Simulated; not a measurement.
Input structure:

```
CELL_PARAMETERS angstrom
3.54536 0.00000 0.00000
-1.77268 3.07037 0.00000
0.00000 0.00000 14.65760
ATOMIC_POSITIONS crystal
Te 0.33333 0.66667 0.62653
Te 0.66667 0.33333 0.12653
Te 0.33333 0.66667 0.87347
Te 0.66667 0.33333 0.37347
Mo 0.33333 0.66667 0.25000
Mo 0.66667 0.33333 0.75000
```

Q: What would you see if this were drawn?

A: Its composition is Te₂Mo. It is primitive hexagonal, space group P6_3/mmc (No. 194). Prototype: 2H molybdenite (MoS₂) type. Counting shared atoms by their share gives 4 Te, 2 Mo, or 6 atoms. Each Te atom is coordinated by three Mo in a trigonal pyramidal arrangement at 2.73 Å. Each Mo has six Te in a trigonal prismatic arrangement at 2.73 Å. The contacts within bonding distance build Te2Mo layers parallel to (001).

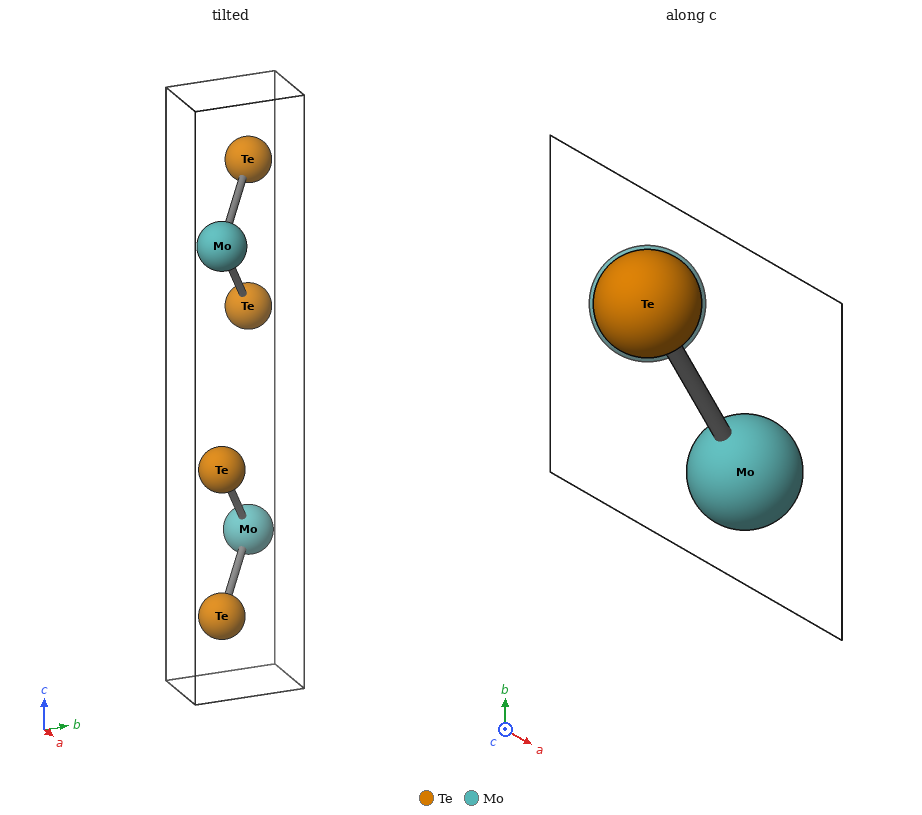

We look at a ball-and-stick model of the crystal slightly off an axis and along the c axis. One conventional unit cell is framed, with atoms on its boundary repeated. Colours: tellurium orange, molybdenum teal.

The model was built from a structure based on an entry of the Crystallography Open Database. It was relaxed at fixed volume with the program, DFT PBE+D3(BJ), scalar-relativistic, plane waves, PAW.

Timing: a run of the PBE+D3(BJ) fixed-volume relaxation behind this (6 atoms in its input) needed 61 s on 2 threads of Arm Neoverse V1, with a peak memory of 0.59 GiB. Command: `dft run input.yaml --threads 2 --pin off --max-ram 5120MiB --backend cpu --events-out ev --progress --plain --runs-dir out`. The host was shared with other jobs. The program was a development build.
